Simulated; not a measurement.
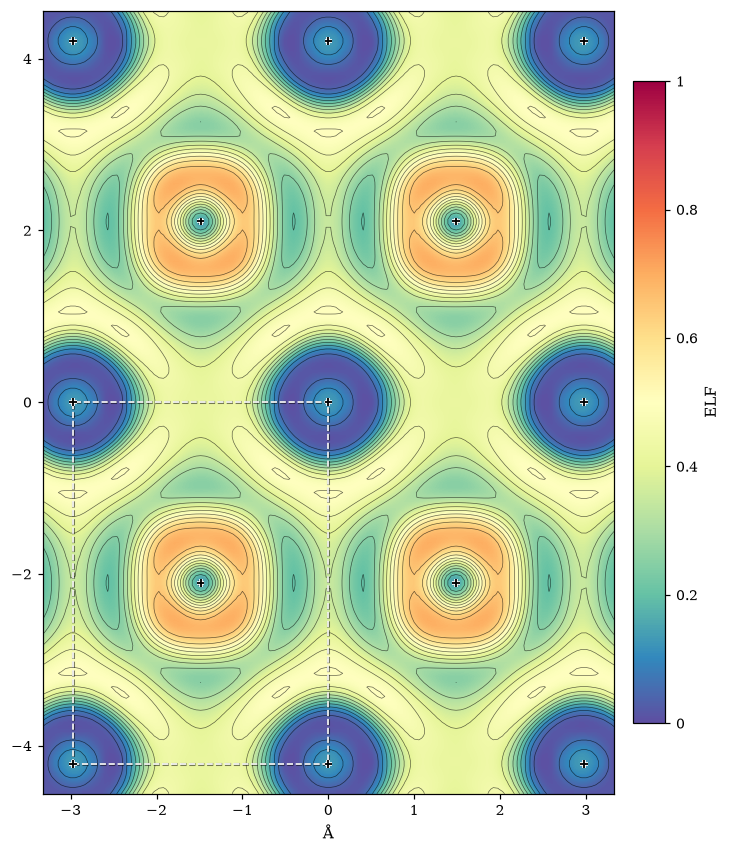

The electron localisation function on a plane through atoms (crosses mark nuclei in the plane).

These are results of DFT PBEsol, scalar-relativistic, plane waves, PAW, not measurements.

Candidates:
A. AlRu, a = 2.98 Å, b = 2.98 Å, c = 2.98 Å, α = 90.00°, β = 90.00°, γ = 90.00°. Space group Pm-3m; a cell that goes back to a database of computed crystals (as listed there, or changed since), not necessarily the ambient phase; computed without spin polarisation.
B. TiAl₂, a = 3.82 Å, b = 11.81 Å, c = 3.89 Å, α = 90.00°, β = 90.00°, γ = 90.00°. Space group Cmmm; computed pressure about 8 GPa in this cell; computed without spin polarisation.
C. ZnSe, a = 5.63 Å, b = 5.63 Å, c = 5.63 Å, α = 90.00°, β = 90.00°, γ = 90.00°. Space group F-43m.

> Which candidate gave the map?

Candidate A: AlRu on the (101̄) plane of the conventional cell, which holds Al and Ru. Al–Ru (2.58 Å): the ELF is about 0.40 at the midpoint.

Run times: 3 timed runs behind this (inputs of 2 to 6 atoms) took 3.3 to 81 s of wall time each, on 1 to 4 threads of Arm Neoverse V1 or Intel Xeon Platinum 8259CL (Skylake/Cascade Lake). The hosts were shared, so the times are rough. The program was a development build.
